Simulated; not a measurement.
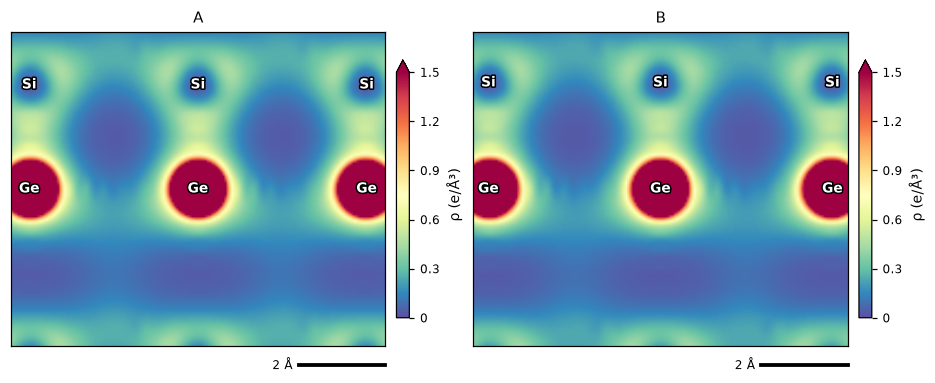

SiGe. The valence charge density (pseudo) of two cells that differ in size, on the (100) plane of each (indices in the axes of the calculation cell), at one length scale and on one colour scale; one has 21.3 and the other 22.6 Å³ an atom.

Space group P6₃mc; a cell that goes back to a database of computed crystals (as listed there, or changed since), not necessarily the ambient phase.

Level of theory: Kohn-Sham DFT of a periodic cell, LDA, built-in PAW.

Core electrons are frozen (PAW), and the valence fields are smoothed inside the atomic spheres.

The larger cell:

```cif
data_structure
_symmetry_space_group_name_H-M 'P 1'
_symmetry_Int_Tables_number 1
_cell_length_a 3.9810
_cell_length_b 3.9810
_cell_length_c 6.5773
_cell_angle_alpha 90.000
_cell_angle_beta 90.000
_cell_angle_gamma 120.000
_cell_volume 90.28
loop_
_atom_site_label
_atom_site_type_symbol
_atom_site_fract_x
_atom_site_fract_y
_atom_site_fract_z
_atom_site_occupancy
Ge1 Ge 0.33333 0.66667 0.00039 1
Ge2 Ge 0.66667 0.33333 0.50039 1
Si1 Si 0.33333 0.66667 0.37461 1
Si2 Si 0.66667 0.33333 0.87461 1
```

The smaller cell: a = 3.904 Å, b = 3.904 Å, c = 6.451 Å, α = 90.00°, β = 90.00°, γ = 120.00°.

Question: Which panel shows the smaller cell, and what does the compression change?

Answer: Panel A is the smaller cell, by 6 % in volume. From the larger cell to the smaller, one Si–Ge contact goes from 2.46 to 2.41 Å, and the density at its midpoint from 0.47 to 0.5 e/Å³; the pressure goes from −6 to −2.1 GPa.

Wall times with 4 atoms in the input: LDA single point, 6.4 s on 2 threads of Arm Neoverse N1; LDA band structure, 18 s on one thread of Intel Xeon at 2.3 GHz. Launch command of the longer: `dft run input.yaml --threads 1 --pin off --max-ram 3584MiB --backend cpu --events-out ev --progress --plain --runs-dir out`. The times give a sense of scale, and aren't a controlled comparison. The hosts were shared with other jobs. The program was a development build.
